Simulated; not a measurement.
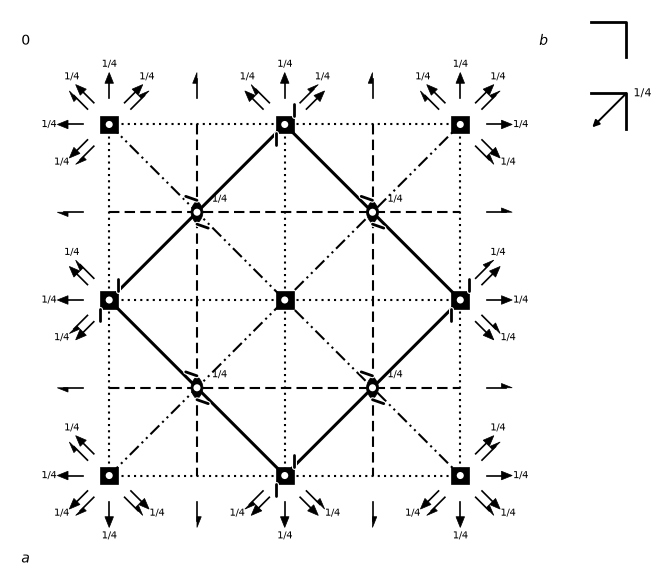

Symmetry elements of a space group, projected down c, computed from the operations of a computed or model structure of composition CaCuF4.

Graphical symbols as in the International Tables (origin upper left, heights as fractions; handed screw axes are marked by their printed symbols).

> Give the Hermann–Mauguin symbol and number.

No. 140, I4/mcm; body-centred tetragonal, point group 4/mmm, 32 general positions a cell.

> List the elements shown.

4₂ axes along c at (0, 1/2), (1/2, 0); 4 axes along c at (0, 0), (1/2, 1/2); 2₁ axes along c at (1/4, 1/4), (1/4, 3/4), (3/4, 1/4), (3/4, 3/4); inversion centres at (0, 0), (0, 1/2), (1/4, 1/4; c height 1/4), (1/4, 3/4; c height 1/4), (1/2, 0), (1/2, 1/2), (3/4, 1/4; c height 1/4), (3/4, 3/4; c height 1/4); e glide planes holding c and [1 1 0] or [−1 1 0]; mirror planes holding c and [1 1 0] or [−1 1 0]; c glide planes normal to a, at x = 0, 1/2; b glide planes normal to a, at x = 1/4, 3/4; c glide planes normal to b, at y = 0, 1/2; a glide planes normal to b, at y = 1/4, 3/4; a mirror plane normal to c at height 0; an n glide plane normal to c at height 1/4; 2 axes along [1 1 0] at heights 0, 1/4; 2 axes along [−1 1 0] at heights 0, 1/4; 2 axes along a at height 1/4; 2 axes along b at height 1/4; 2₁ axes along [1 1 0] at heights 0, 1/4; 2₁ axes along [−1 1 0] at heights 0, 1/4; 2₁ axes along a at height 0; 2₁ axes along b at height 0. Heights repeat every half period; positions are (a, b) fractions, modulo 1.

Cost: the run behind this (12 atoms in its input) took 58 s of wall time on 2 threads of AMD EPYC 9R14 (Zen 4). The command was `dft run input.yaml --threads 2 --pin off --max-ram 3584MiB --backend cpu --events-out ev --progress --plain --runs-dir out`. The host was shared, and the program was a development build.
